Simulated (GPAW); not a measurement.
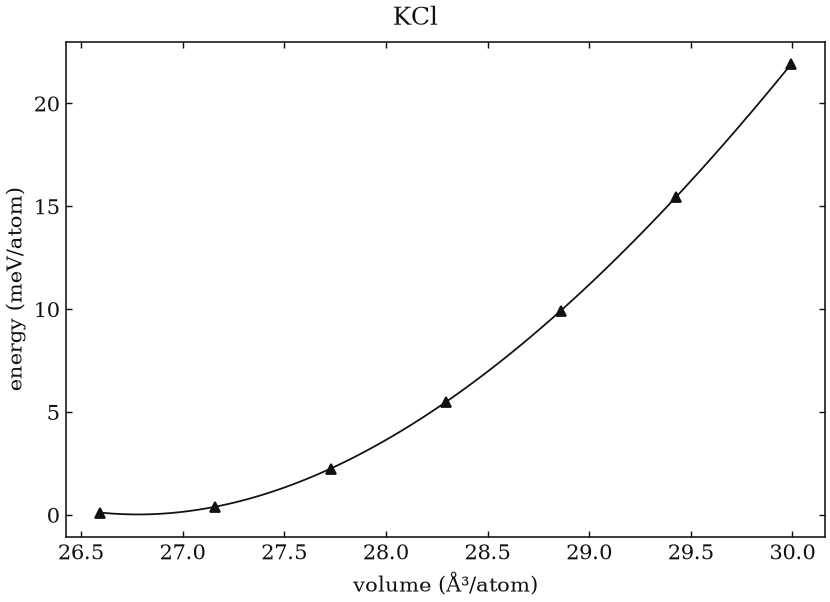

The figure shows the energy against volume for KCl, space group Pm-3m (No. 221).

Structure:
```yaml
crystal:
  lattice:
    - [3.83920, 0.00000, 0.00000]
    - [0.00000, 3.83920, 0.00000]
    - [0.00000, 0.00000, 3.83920]
  atoms:
    - { symbol: K, position: [0.00000, 0.00000, 0.00000] }
    - { symbol: Cl, position: [0.50000, 0.50000, 0.50000] }
```

Method: PAW DFT in plane waves, on a grid or in atomic orbitals, no spin polarisation; energies at scaled volumes of the given cell, shape and fractions fixed, counted from the fit's minimum, third-order Birch-Murnaghan fit (GPAW 26.7.0). Level: r2SCAN.

- k mesh: 7×7×7
- occupations: Fermi–Dirac
- smearing width: 0.05 eV
- potentials: GPAW PAW data sets (gpaw data 1.2.1)
- wave cutoff: 600 eV
- program settings: basis pw

From this curve and the settings, what does the calculation give for the pressure at the same points?

The pressure falls from 0.06 GPa at volume 26.60 Å³/atom to −2.04 GPa at 29.99 Å³/atom.

```csv
volume (Å³/atom),pressure (GPa)
26.60,0.06
27.16,-0.41
27.73,-0.83
28.29,-1.19
28.86,-1.51
29.43,-1.79
29.99,-2.04
```

Caveats: the fit and the printed pressures don't fully agree, or the minimum lies near the end of the range.

The r2SCAN equation of state behind this (2 atoms in its input) needed 3.9 min of wall time on one thread of Arm Neoverse V2. The host was shared, so the time is rough.
